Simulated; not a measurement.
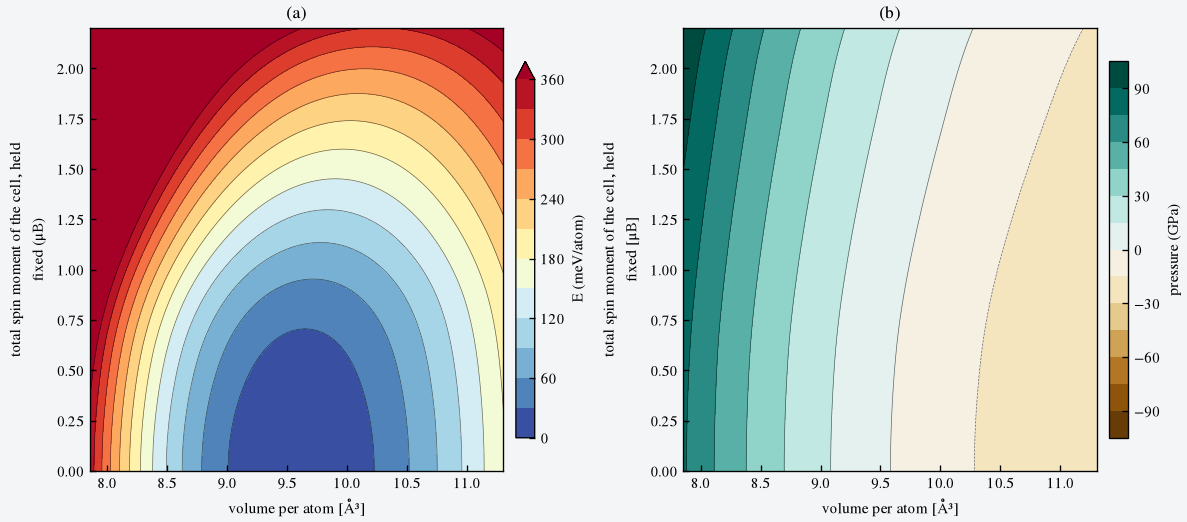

CoN (F-43m, No. 216; 2 atoms in the cell). The energy is mapped over volume and a fixed ferromagnetic moment. The first coordinate is: volume per atom; the second: total spin moment of the cell, held fixed. Nothing is relaxed (shape and fractional coordinates fixed). The scan uses a 9 × 11 grid. Points are written as (first, second). Energies are in meV/atom, from the lowest grid point. The moment is held fixed and parallel; antiferromagnetic orders weren't tried. These are results of DFT PBE, scalar-relativistic, plane waves, PAW, not measurements. Settings: cutoff 520 eV, k-mesh 20×20×20, gaussian smearing 0.15 eV.

Panel (a) is the energy; panel (b) is the computed pressure, in GPa.

In the figure: filled contours, one colour for all values above the top of the scale. Between grid points the surface is interpolated.

How does the pressure vary over the map, and what is it at the lowest grid point?

Answer. It runs from −28 GPa at (11.30 Å³, 0.00 μB) to 104 GPa at (7.86 Å³, 2.20 μB). At the lowest grid point, (9.58 Å³, 0.00 μB), it is 0 GPa. That point lies on the edge of the scan.

| second ↓, first → | 7.86 | 8.29 | 8.72 | 9.15 | 9.58 | 10.01 | 10.44 | 10.87 | 11.30 |
| --- | --- | --- | --- | --- | --- | --- | --- | --- | --- |
| 2.20 | 104 | 74 | 50 | 32 | 17 | 6 | −3 | −11 | −16 |
| 1.98 | 98 | 69 | 46 | 28 | 14 | 3 | −6 | −13 | −18 |
| 1.76 | 95 | 66 | 43 | 26 | 12 | 1 | −8 | −15 | −20 |
| 1.54 | 91 | 62 | 40 | 23 | 9 | −2 | −10 | −17 | −22 |
| 1.32 | 87 | 59 | 37 | 20 | 7 | −4 | −12 | −18 | −24 |
| 1.10 | 84 | 57 | 35 | 18 | 5 | −6 | −14 | −20 | −25 |
| 0.88 | 81 | 54 | 33 | 16 | 3 | −7 | −15 | −21 | −26 |
| 0.66 | 79 | 52 | 31 | 14 | 2 | −8 | −16 | −23 | −27 |
| 0.44 | 78 | 51 | 30 | 14 | 1 | −9 | −17 | −23 | −28 |
| 0.22 | 77 | 50 | 29 | 13 | 0 | −10 | −18 | −24 | −28 |
| 0.00 | 77 | 50 | 29 | 13 | 0 | −10 | −18 | −24 | −28 |

Timing: the run behind this (2 atoms in its input) took 26 min (wall time) on 2 threads of Arm Neoverse V1. Command: `dft run input.yaml --threads 2 --pin off --max-ram 4096MiB --backend cpu --events-out ev --progress --plain --runs-dir out`. The host was shared, and the program was a development build.
